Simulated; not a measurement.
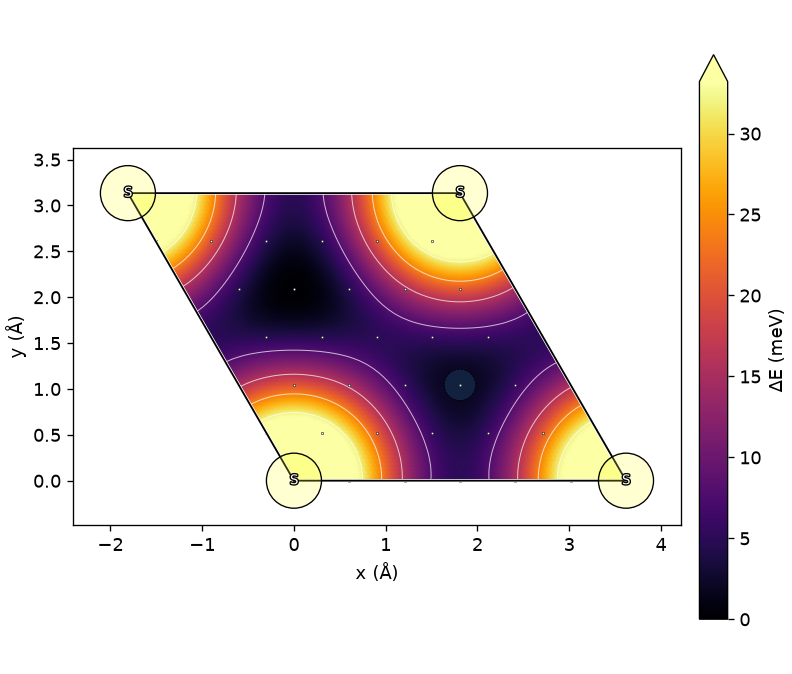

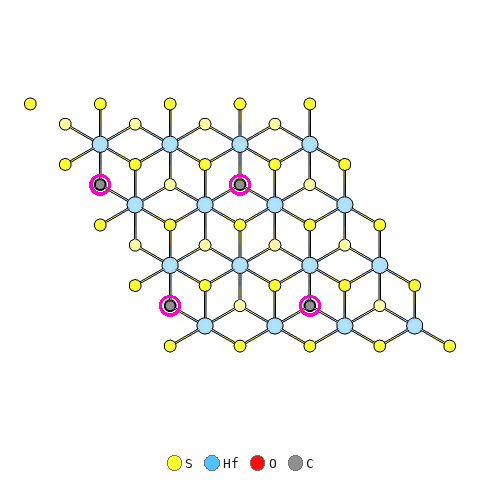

Energy landscape of CO on a two-dimensional sheet of HfS₂ (12 atoms of substrate and one adsorbate in a 2 × 2 cell). CO (O end down) is moved over the surface cell at a fixed height above a rigid substrate; the origin of the map has the adsorbate above S9; the height is held at 3.10 Å. Places are given modulo a cell vector. The map is drawn in real space over the plane of the surface. Grid: 6 × 6 points; 10 points were computed and 26 follow by symmetry. Places are given in fractions of the 1 × 1 surface cell. All energies are given in meV relative to the lowest grid point. At a fixed height the lowest place need not be the adsorption site. Computed with DFT PBE+D3(BJ), scalar-relativistic, plane waves, PAW. Settings: cutoff 420 eV, k-mesh 6×6×1, gaussian smearing 0.05 eV, no spin polarisation.

In the figure: a smooth colour map with a few white contour lines, dots at the grid points, labelled circles for the atoms of the top layer and small ones for the second layer, the outline of one cell of the plane, one colour for all values above the top of the scale. Between grid points the surface is interpolated. The second picture is the structure at the lowest point; rings mark the moved atoms.

> Describe this landscape.

The lowest grid point is at a threefold hollow over a third-layer S atom, (2/6, 4/6) of the cell vectors. A higher local minimum lies near a threefold hollow over a second-layer Hf atom, (4/6, 2/6) of the cell vectors (1.7 meV above the lowest at that grid point). The highest grid point, the top site over a surface S atom, (0/6, 0/6) of the cell vectors, lies 49.4 meV above the lowest. On the interpolated surface the easiest way out of the lowest well to the well at a threefold hollow over a second-layer Hf atom, (4/6, 2/6) of the cell vectors passes a barrier of about 5.1 meV.

The whole map (10 points run) took 32 min on 1 thread of Arm Neoverse V1 (shared host).

PAW datasets: the set soft_1.
